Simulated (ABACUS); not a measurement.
Run report: Nb, band-structure run (part 2 of 2)

Continued. System: Nb (Im-3m, 1 atom in the cell). Method: Kohn-Sham DFT of a periodic cell, PBEsol, PseudoDojo NC SR 0.4.1 PBE standard, no spin polarisation (ABACUS 3.10.1); cutoff 1360.57 eV, 10×10×10 k-mesh, fermi-dirac of 0.05 eV. The structure derives from an entry of the Crystallography Open Database.

Geometry of the input (Å; fractional positions):
```
-1.6640  1.6640  1.6640
1.6640  -1.6640  1.6640
1.6640  1.6640  -1.6640
Nb 0.0000  0.0000  0.0000
```

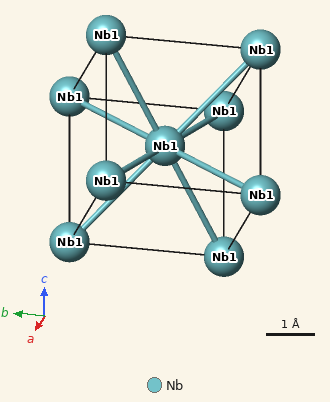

The structure (ball-and-stick view of the cell 2 times as large as that of the calculation, set on its symmetry axes, seen at an oblique angle; atoms are numbered from 1 in the order of the input).

Output, continued
```
----------------------------------------------------------
     Energy           Rydberg                 eV
----------------------------------------------------------
 E_KohnSham     -124.3560977155      -1691.9515099758
 E_Harris       -124.2094145664      -1689.9557833474
 E_Fermi        1.2768259646         17.3721084735
----------------------------------------------------------

 LCAO ALGORITHM --------------- ION=   1  ELEC=   3--------------------------------

 Density error is 0.00481864273452
----------------------------------------------------------
     Energy           Rydberg                 eV
----------------------------------------------------------
 E_KohnSham     -124.3562877666      -1691.9540957539
 E_Harris       -124.3761439729      -1692.2242533001
 E_Fermi        1.2809857141         17.4287047684
----------------------------------------------------------

 LCAO ALGORITHM --------------- ION=   1  ELEC=   4--------------------------------

 Density error is 0.000107922012518
----------------------------------------------------------
     Energy           Rydberg                 eV
----------------------------------------------------------
 E_KohnSham     -124.3562889717      -1691.9541121500
 E_Harris       -124.3552133979      -1691.9394782167
 E_Fermi        1.2803514661         17.4200753810
----------------------------------------------------------

 LCAO ALGORITHM --------------- ION=   1  ELEC=   5--------------------------------

 Density error is 2.12413621411e-05
----------------------------------------------------------
     Energy           Rydberg                 eV
----------------------------------------------------------
 E_KohnSham     -124.3562889802      -1691.9541122647
 E_Harris       -124.3564767874      -1691.9566675140
 E_Fermi        1.2803877508         17.4205690598
----------------------------------------------------------

 LCAO ALGORITHM --------------- ION=   1  ELEC=   6--------------------------------

 Density error is 6.80707532011e-07
----------------------------------------------------------
     Energy           Rydberg                 eV
----------------------------------------------------------
 E_KohnSham     -124.3562889804      -1691.9541122687
 E_Harris       -124.3562865768      -1691.9540795655
 E_Fermi        1.2803833555         17.4205092589
----------------------------------------------------------

 LCAO ALGORITHM --------------- ION=   1  ELEC=   7--------------------------------

 Density error is 1.88694061707e-08
----------------------------------------------------------
     Energy           Rydberg                 eV
----------------------------------------------------------
 E_KohnSham     -124.3562889803      -1691.9541122672
 E_KS(sigma->0) -124.3557057713      -1691.9461773006
 E_Harris       -124.3562889518      -1691.9541118792
 E_band         -5.2738942097        -71.7550119014
 E_one_elec     -15.7745672345       -214.6239978732
 E_Hartree      15.0871368304        205.2710273986
 E_xc           -25.8702524756       -351.9828423667
 E_Ewald        -97.7974396825       -1330.6024294927
 E_entropy(-TS) -0.0011664182        -0.0158699332
 E_descf        0.0000000000         0.0000000000
 E_exx          0.0000000000         0.0000000000
 E_Fermi        1.2803833991         17.4205098525
----------------------------------------------------------

 charge density convergence is achieved
 final etot is -1691.9541123 eV
 EFERMI = 17.420509852 eV
The vacuum level is 16.622164505 eV

 STATE ENERGY(eV) AND OCCUPATIONS    NSPIN == 1
 1/47 kpoint (Cartesian) = 0.0000 0.0000 0.0000 (534 pws)
       1       -36.8605     0.00200000
       2       -12.2507     0.00200000
       3       -12.2507     0.00200000
       4       -12.2507     0.00200000
       5        11.5498     0.00200000
       6        17.7661    1.99165e-06
       7        17.7661    1.99165e-06
       8        17.7661    1.99165e-06
       9        20.6073    4.17701e-31
      10        20.6073    4.17701e-31
      11        31.6720        0.00000
      12        31.6720        0.00000
      13        31.6720        0.00000
      14        44.6540        0.00000
      15        44.6540        0.00000
      16        45.0016        0.00000
      17        45.0016        0.00000

 2/47 kpoint (Cartesian) = 0.030049 -0.030049 0.0000 (532 pws)
       1       -36.8392      0.0240000
       2       -12.3814      0.0240000
       3       -12.2906      0.0240000
       4       -12.2518      0.0240000
       5        11.9431      0.0240000
       6        17.5277     0.00251741
       7        17.6953    9.81868e-05
       8        18.1469    1.17809e-08
       9        20.2877    2.99321e-27
      10        20.6181    4.04203e-30
      11        31.9900        0.00000
      12        32.3875        0.00000
      13        32.5035        0.00000
      14        41.0084        0.00000
      15        42.1210        0.00000
      16        44.5816        0.00000
      17        47.7077        0.00000

 3/47 kpoint (Cartesian) = 0.060098 -0.060098 0.0000 (534 pws)
       1       -36.7830      0.0240000
       2       -12.7143      0.0240000
       3       -12.3938      0.0240000
       4       -12.2546      0.0240000
       5        12.9352      0.0240000
       6        16.9668      0.0239972
       7        17.3919      0.0153461
       8        19.2458    3.35395e-18
       9        20.0213    6.16842e-25
      10        20.6839    1.08436e-30
      11        32.2668        0.00000
      12        33.5792        0.00000
      13        34.3493        0.00000
      14        39.3796        0.00000
      15        40.2700        0.00000
      16        42.1838        0.00000
      17        46.2025        0.00000

 4/47 kpoint (Cartesian) = 0.090147 -0.090147 0.0000 (529 pws)
       1       -36.7126      0.0240000
       2       -13.1087      0.0240000
       3       -12.5191      0.0240000
       4       -12.2580      0.0240000
       5        13.7863      0.0240000
       6        16.3686      0.0240000
       7        17.4753     0.00601084
       8        20.2835    3.25769e-27
       9        20.8639    2.96072e-32
      10        20.9047    1.30908e-32
      11        31.1694        0.00000
      12        32.3075        0.00000
      13        37.1542        0.00000
      14        38.3969        0.00000
      15        40.5779        0.00000
      16        41.2362        0.00000
      17        42.2697        0.00000

 5/47 kpoint (Cartesian) = 0.12020 -0.12020 0.0000 (533 pws)
       1       -36.6549      0.0240000
       2       -13.4158      0.0240000
       3       -12.6184      0.0240000
       4       -12.2610      0.0240000
       5        13.8490      0.0240000
       6        15.9411      0.0240000
       7        18.6807    2.71892e-13
       8        20.6255    3.48100e-30
       9        21.1458    1.05355e-34
      10        22.7070    2.89752e-48
      11        29.6499        0.00000
      12        30.1780        0.00000
      13        35.1892        0.00000
      14        39.4372        0.00000
      15        40.2508        0.00000
      16        43.0660        0.00000
      17        43.7693        0.00000

 6/47 kpoint (Cartesian) = 0.15024 0.15024 0.30049 (535 pws)
       1       -36.6328      0.0120000
       2       -13.5304      0.0120000
       3       -12.6559      0.0120000
       4       -12.2622      0.0120000
       5        13.7524      0.0120000
       6        15.7885      0.0120000
       7        19.6158    1.02522e-21
       8        20.6299    1.59535e-30
       9        21.2914    2.86259e-36
      10        23.6248    1.54548e-56
      11        29.0259        0.00000
      12        29.1791        0.00000
      13        33.8028        0.00000
      14        38.4240        0.00000
      15        42.1228        0.00000
      16        43.8970        0.00000
      17        46.1185        0.00000

[... levels at 41 further k points ...]

 correction force for each atom along direction 1 is 1.17785e-14
 correction force for each atom along direction 2 is -2.76771e-14
 correction force for each atom along direction 3 is 4.35769e-14
------------------------------------------------------------------------------------------
 TOTAL-FORCE (eV/Angstrom)
------------------------------------------------------------------------------------------
                       Nb1         0.0000000000         0.0000000000         0.0000000000
------------------------------------------------------------------------------------------

----------------------------------------------------------------
 TOTAL-STRESS (KBAR)
----------------------------------------------------------------
       -76.8258408493         0.0000000000         0.0000000000
         0.0000000000       -76.8258408493        -0.0000000000
        -0.0000000000        -0.0000000000       -76.8258408493
----------------------------------------------------------------
 TOTAL-PRESSURE: -76.825841 KBAR

 --------------------------------------------
 !FINAL_ETOT_IS -1691.9541122672337679 eV
 --------------------------------------------
```

Standard output
```
ABACUS v3.10.1

               Atomic-orbital Based Ab-initio Computation at UStc

 dft_functional readin is: pbesol
 dft_functional in pseudopot file is: PBE
 Please make sure this is what you need

%%%%%%%%%%%%%%%%%%%%%%%%%%%%%%%%%%%%%%%%%%%%%%%%%%%%%%%%%%%%%%%%%%%%%%%%%%%%%%%%%%%%%%%%%%%%%%%%%%%%%%%%%
 Warning: the number of valence electrons in pseudopotential > 5 for Nb: [Kr] 4d4 5s1
 Pseudopotentials with additional electrons can yield (more) accurate outcomes, but may be less efficient.
 If you're confident that your chosen pseudopotential is appropriate, you can safely ignore this warning.
%%%%%%%%%%%%%%%%%%%%%%%%%%%%%%%%%%%%%%%%%%%%%%%%%%%%%%%%%%%%%%%%%%%%%%%%%%%%%%%%%%%%%%%%%%%%%%%%%%%%%%%%%

 UNIFORM GRID DIM        : 36 * 36 * 36
 UNIFORM GRID DIM(BIG)   : 12 * 12 * 12
 ---------------------------------------------------------
 Self-consistent calculations for electrons
 ---------------------------------------------------------
 SPIN    KPOINTS         PROCESSORS  THREADS     NBASE
 1       47              4           4           26
 ---------------------------------------------------------
 Use Systematically Improvable Atomic bases
 ---------------------------------------------------------
 ELEMENT ORBITALS        NBASE       NATOM       XC
 Nb      3s2p2d1f-7au    26          1
 ---------------------------------------------------------
 Initial plane wave basis and FFT box
 ---------------------------------------------------------
 -------------------------------------------
 SELF-CONSISTENT :
 -------------------------------------------
 START CHARGE      : atomic
 ITER       ETOT/eV          EDIFF/eV         DRHO
 GE1     -1.69161534e+03   0.00000000e+00   1.0037e-01
 GE2     -1.69195151e+03  -3.36169691e-01   1.3437e-02
 GE3     -1.69195410e+03  -2.58577806e-03   4.8186e-03
 GE4     -1.69195411e+03  -1.63961103e-05   1.0792e-04
 GE5     -1.69195411e+03  -1.14760127e-07   2.1241e-05
 GE6     -1.69195411e+03  -3.93193708e-09   6.8071e-07
 GE7     -1.69195411e+03   1.42014545e-09   1.8869e-08
----------------------------------------------------------------
 TOTAL-STRESS (KBAR)
----------------------------------------------------------------
       -76.8258408493         0.0000000000         0.0000000000
         0.0000000000       -76.8258408493        -0.0000000000
        -0.0000000000        -0.0000000000       -76.8258408493
----------------------------------------------------------------
 TOTAL-PRESSURE: -76.825841 KBAR
```

File mulliken.txt
```
 0
CALCULATE THE MULLIkEN ANALYSIS FOR EACH ATOM
 Total charge:	13
Decomposed Mulliken populations
0                             Zeta of Nb              Spin 1
s                                      0              1.9910
s                                      1              0.9039
s                                      2             -0.0165
SUM OVER M+Zeta                                       2.8784

pz                                     0              1.9949
px                                     0              1.9960
py                                     0              1.9943
SUM OVER M                                            5.9851
pz                                     1              0.0788
px                                     1              0.1801
py                                     1              0.1080
SUM OVER M                                            0.3668
SUM OVER M+Zeta                                       6.3520

dz^2                                   0              0.7643
dxz                                    0              0.8495
dyz                                    0              0.7947
dx^2-y^2                               0              0.6133
dxy                                    0              0.7473
SUM OVER M                                            3.7692
dz^2                                   1             -0.0062
dxz                                    1             -0.0144
dyz                                    1             -0.0122
dx^2-y^2                               1             -0.0014
dxy                                    1             -0.0629
SUM OVER M                                           -0.0971
SUM OVER M+Zeta                                       3.6721

fz^3                                   0              0.0101
fxz^2                                  0              0.0226
fyz^2                                  0              0.0106
fzx^2-zy^2                             0              0.0108
fxyz                                   0              0.0108
fx^3-3*xy^2                            0              0.0205
f3yx^2-y^3                             0              0.0120
SUM OVER M                                            0.0975
SUM OVER M+Zeta                                       0.0975

SUM OVER M+Zeta+L                                    13.0000

Total Charge on atom:                 Nb             13.0000
```

Summary

```csv
quantity,value
outcome,converged
space group (tolerance 0.01 Å),Im-3m (229)
electrons treated,13
free energy,−1691.9541 eV
Fermi energy of the self-consistent step,17.421 eV
gap on the k-point mesh,none (metallic)
pressure,−7.68 GPa
largest force (length of the vector),under 0.001 eV/Å
hardware,"4 threads of Intel Xeon Gold (Sapphire Rapids), 64 GiB of memory available, shared host"
```

Points of doubt noted for this run: home made orbitals. The cell is under a tension of 7.7 GPa at this level, so it is not at its volume of zero pressure.
